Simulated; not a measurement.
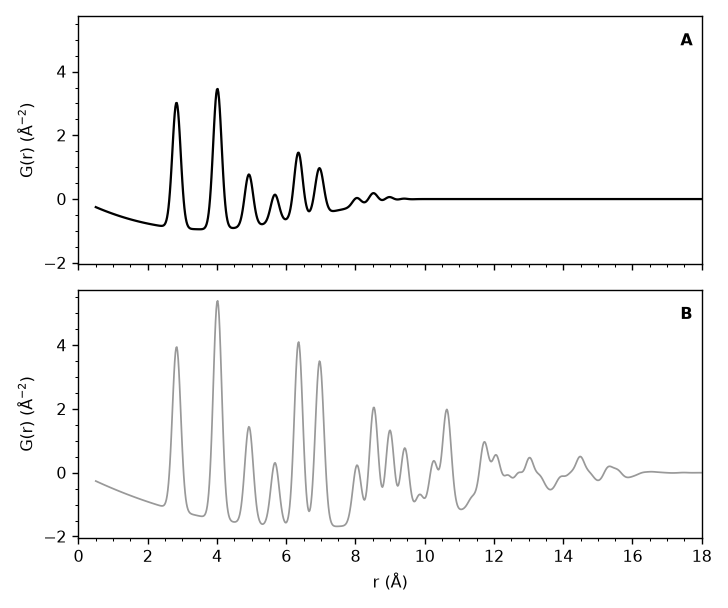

Simulated X-ray pair distribution function, G(r) = R(r)/r − 4πρ₀r, summed over the atomic distances of the structure with each pair weighted by the product of the atomic numbers (X-ray weights at Q = 0); every distance is a Gaussian of σ = 0.12 Å, for spherical particles of SbAs with the bulk structure: the bulk G(r) is multiplied by the envelope of a sphere of diameter D, 1 − 3r/2D + r³/2D³, with no surface relaxation. The number density is 0.0434 atoms per Å³. Structure used: the end point of a relaxation at fixed volume with DFT PBEsol, scalar-relativistic, plane waves, PAW.

The diameters are 10 and 18 Å. Which curve belongs to which?

Answer. curve A: 10 Å; curve B: 18 Å. The smaller the particle, the sooner the oscillations die out.

Timing: the PBEsol fixed-volume relaxation behind this (2 atoms in its input) took 6.1 s (wall time) on 4 threads (processor not recorded). The program was a development build.
